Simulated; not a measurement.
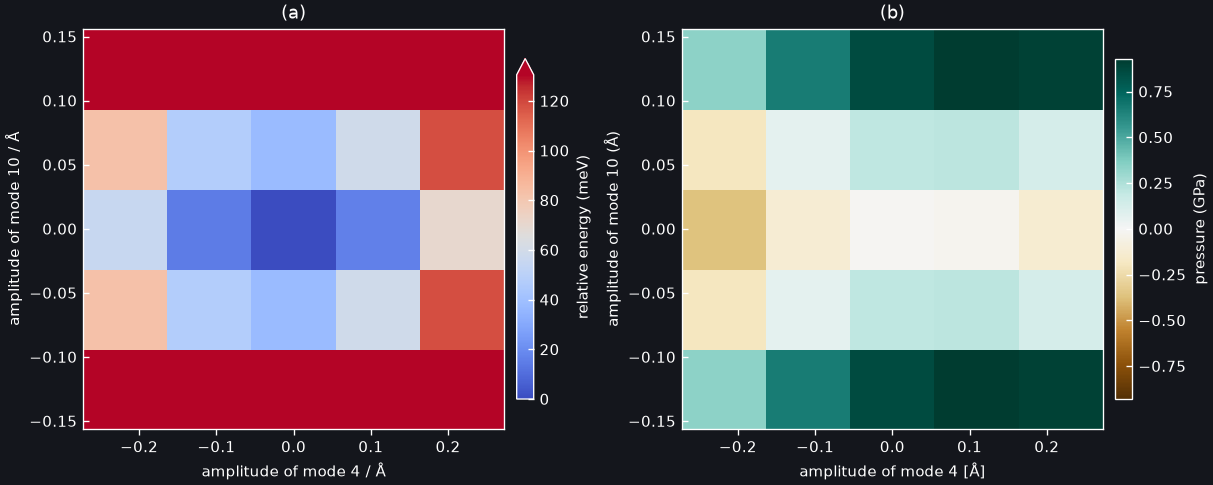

InSe (C2/m, No. 12; 4 atoms in the cell). The energy is mapped over two normal modes frozen in (zone-centre modes of the 4-atom cell of this scan). Coordinates scanned: (1) amplitude of mode 4 (48 cm⁻¹), largest displacement; (2) amplitude of mode 10 (165 cm⁻¹), largest displacement. Nothing is relaxed (the cell and all other modes fixed). The grid has 5 × 5 points; 15 points were computed and 10 follow by symmetry. Points are written as (first, second). All energies are given in meV per cell relative to the lowest grid point. Level of theory: DFT LDA, scalar-relativistic, plane waves, PAW. Settings: cutoff 420 eV, k-mesh 10×10×8 in the order of the run's cell vectors, gaussian smearing 0.05 eV, no spin polarisation.

Panel (a) is the energy and panel (b) the computed pressure on the same grid.

The picture shows one coloured cell a grid point, one colour for all values above the top of the scale.

Question: How does the pressure vary over the map, and what is it at the lowest grid point?

Answer: It runs from −0.37 GPa at (−0.218 Å, 0.000 Å) to 0.93 GPa at (0.109 Å, −0.125 Å). At the lowest grid point, (0.000 Å, 0.000 Å), it is −0.01 GPa.

PAW datasets: the set soft_1.

The run behind this (4 atoms in its input) needed 19 min on 2 threads of Arm Neoverse N1. Launch command: `dft run input.yaml --threads 2 --pin off --max-ram 4096MiB --backend cpu --events-out ev --progress --plain --runs-dir out`. The host was shared, so the time is rough. The program was a development build.
